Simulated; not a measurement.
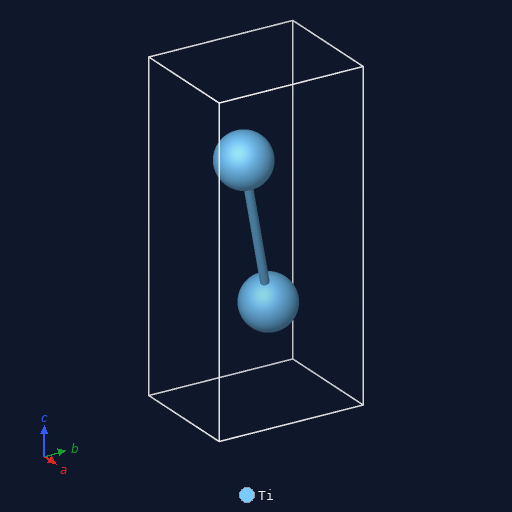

System: Ti, space group P6_3/mmc (No. 194). The picture shows the cell.

The given structure:
```yaml
crystal:
  lattice:
    - [2.95000, 0.00000, 0.00000]
    - [-1.47500, 2.55477, 0.00000]
    - [0.00000, 0.00000, 4.68600]
  atoms:
    - { symbol: Ti, position: [0.33333, 0.66667, 0.25000] }
    - { symbol: Ti, position: [0.66667, 0.33333, 0.75000] }
```

Calculation: deformation of a crystal at fixed volume, lengths along the axis scaled against those across it, fractional coordinates fixed, by plane-wave density functional theory with PAW datasets, free energies less that of the undisturbed cell, pressure positive in compression; scalar-relativistic. Level: PBEsol, no spin polarisation.

| setting | value |
| --- | --- |
| wave cutoff | 420 eV |
| k mesh | 24×24×12 |
| occupations | Gaussian |
| smearing width | 0.15 eV |
| k shift | (0, 0, 0) (mesh steps) |
| start | as given |
| path | axial |
| axis direction | (0, 0, 1) (Cartesian unit vector) |

Describe the result: the energy change and pressure against relative axial ratio. The relative axial ratio takes the values 0.80, 0.85, 0.92, 0.96, 1.00, 1.05, 1.10, 1.20, 1.30.

The energy change is 146 meV/atom at relative axial ratio 0.80 and 204 meV/atom at 1.30; the lowest computed point is at relative axial ratio 1.00 (0 meV/atom). The pressure goes from −4.484 GPa at relative axial ratio 0.80 to −5.175 GPa at 1.30, not monotonically, with a low of −5.865 GPa at 1.00.

```tsv
axial ratio relative to the start	energy change (meV/atom)	pressure (GPa)
0.80	146	-4.484
0.85	83	-5.001
0.92	23	-5.547
0.96	5	-5.763
1.00	0	-5.865
1.05	11	-5.856
1.10	37	-5.794
1.20	114	-5.700
1.30	204	-5.175
```

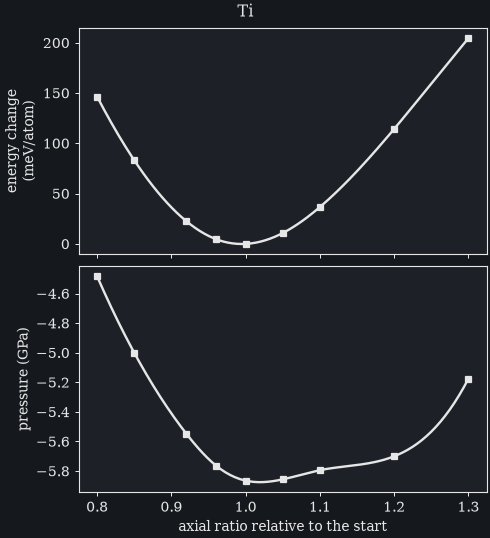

Limits of the calculation: reference crystal is not relaxed; the atomic fractions, and in a volume scan the shape, are frozen while scaling, which makes layered, chain and framework solids too stiff.

Timing: 9 of the runs behind this (PBEsol single point; inputs of 2 atoms) took 8.8 to 13 s of wall time each (median 10 s), on one thread of Intel Xeon Platinum 8488C (Sapphire Rapids). Launch command: `dft run input.yaml --threads 1 --pin off --max-ram 2560MiB --backend cpu --events-out ev --progress --plain --runs-dir out`. The hosts were shared, and the program was a development build.
